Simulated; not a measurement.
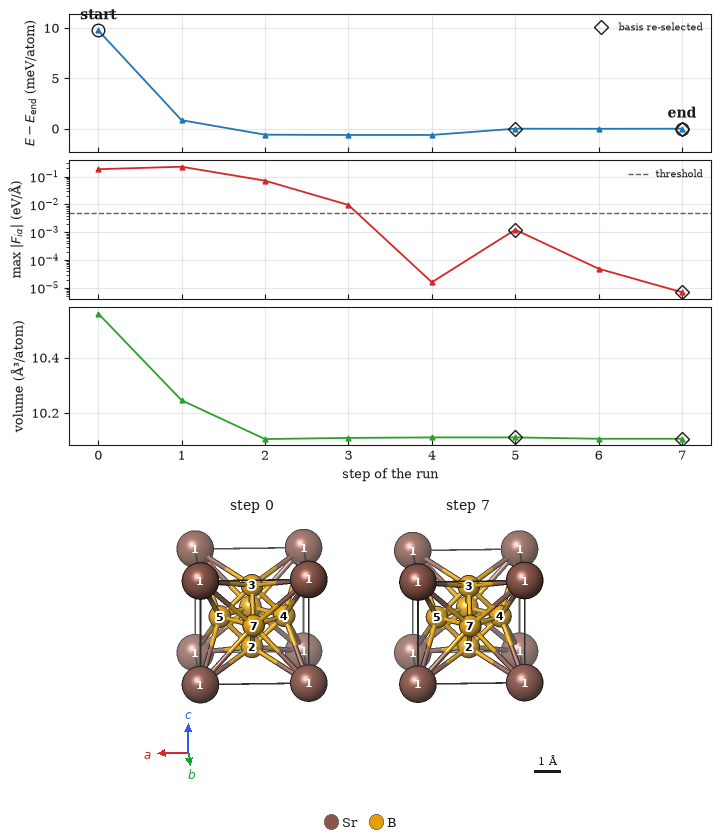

First and last geometry of a relaxation of a crystal of SrB6 (set up in Pm-3m), with the history of the run. The picture is a ball-and-stick view of the cell of the calculation, seen from a free direction.

Case: relaxed again under DFT LDA, scalar-relativistic, plane waves, PAW.

All numbers below come from an electronic-structure code, DFT LDA, scalar-relativistic, plane waves, PAW.

Input
```yaml
crystal:
  lattice:
    - [4.1968564124, 0.0, 0.0]
    - [0.0, 4.1968564124, 0.0]
    - [0.0, 0.0, 4.1968564124]
  atoms:
    - { symbol: Sr, position: [0.0, 0.0, 0.0] }
    - { symbol: B, position: [0.5, 0.5, 0.2031352495] }
    - { symbol: B, position: [0.5, 0.5, 0.7968647505] }
    - { symbol: B, position: [0.2031352495, 0.5, 0.5] }
    - { symbol: B, position: [0.7968647505, 0.5, 0.5] }
    - { symbol: B, position: [0.5, 0.2031352495, 0.5] }
    - { symbol: B, position: [0.5, 0.7968647505, 0.5] }
basis:
  ecutwfc: 420
kpoints:
  mp_grid: { grid: [8, 8, 8] }
hamiltonian:
  xc: lda
scf:
  occupations: { method: gaussian, width: 0.01 }
output:
  forces: true
  stress: true
  eigenvalues: true
relax:
  adjacent_minimum: "off"
  f_tol: 0.005
  max_steps: 50
  cell: { stress_tol: 0.05 }
```

Launched with:
```bash
dft run input.yaml --threads 2 --pin off --max-ram 5120MiB --backend cpu --events-out ev --progress --plain --runs-dir out
```

### Did the run converge, and what did it change?

It converged. Over 5 accepted moves (7 points after the start) the energy falls by 9.8 meV per atom. Largest force component: 0.19 eV/Å at the start, under 0.0001 eV/Å at the end. The pressure goes from −6.71 to 0.00 GPa. The SCF was repeated twice at an unchanged geometry on a basis and grid sized afresh for the cell, which shifted the energy by 0.6 meV per atom at most. No atom moves by more than 0.005 Å relative to the cell. The volume changes by −4.3 %, with a = b = c 4.197 → 4.136 Å (−1.5 %). Near-neighbour distances that change, for instance: Sr1–B2 3.088 → 3.043 Å, B2–B3 1.705 → 1.679 Å, B2–B4 1.762 → 1.737 Å. The space group stays Pm-3m (No. 221). Cost: 15 s on 2 threads of Arm Neoverse V1 (shared host), peak memory 0.35 GiB.
